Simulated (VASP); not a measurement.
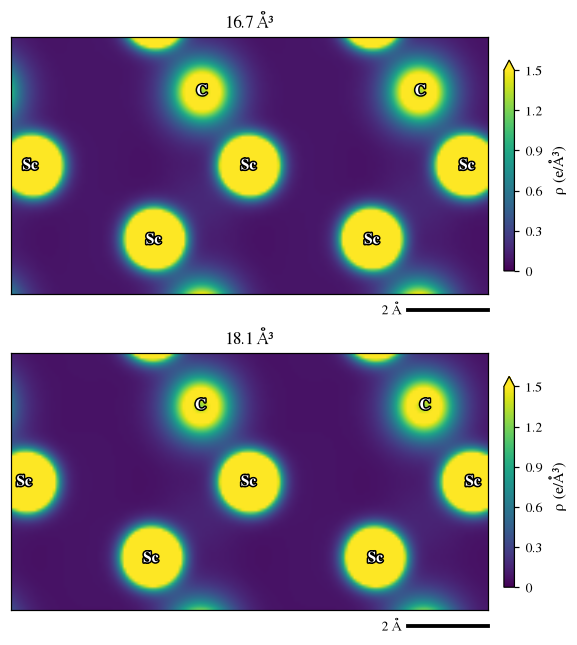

Sc₂C. The valence charge density (pseudo) of cells scaled evenly to different volumes (given per atom above each panel), on the (110) plane of each (indices in the axes of the cell below), at one length scale and on one colour scale.

A structure from a database of computed crystals, not necessarily the ambient phase.

The calculation used VASP, Kohn-Sham DFT of a periodic cell, r2SCAN, VASP PAW PBE potentials, recommended.

The largest cell:

```yaml
crystal:
  lattice:
    - [3.33284, 0.00000, 0.00000]
    - [-1.66642, 2.88632, 0.00000]
    - [0.00000, 0.00000, 5.64987]
  atoms:
    - { symbol: Sc, position: [0.66667, 0.33333, 0.71756] }
    - { symbol: Sc, position: [0.33333, 0.66667, 0.28244] }
    - { symbol: C, position: [0.00000, 0.00000, 0.50000] }
```

| volume (Å³/atom) | Sc–C contact in the plane (Å) | ρ at its midpoint (e/Å³) | pressure (GPa) | 
| --- | --- | --- | --- |
| 16.67 | 2.221 | 0.463 | 10.8 | 
| 17.15 | 2.242 | ? | ? | 
| 18.12 | 2.283 | 0.413 | 0.2 | 

**What values belong in the row with question marks?**

Over the known rows ln ρ falls by 1.84 per Å of Sc–C distance (the line through the two), which gives 0.445 e/Å³ at 2.242 Å; the calculation gives 0.445 e/Å³. For the pressure, a straight line in volume between the neighbouring rows gives 7.3 GPa; the calculation gives 6.8, lower because pressure rises ever faster on compression.

Time and hardware: 3 timed runs behind this (r2SCAN single point; inputs of 3 atoms) took 65 s to 1.8 min of wall time each, on one MPI rank of Intel Xeon Platinum 8488C (Sapphire Rapids). Launch command: `mpirun -np 1 vasp_std > vasp.out`. The hosts were shared, so the times are rough.
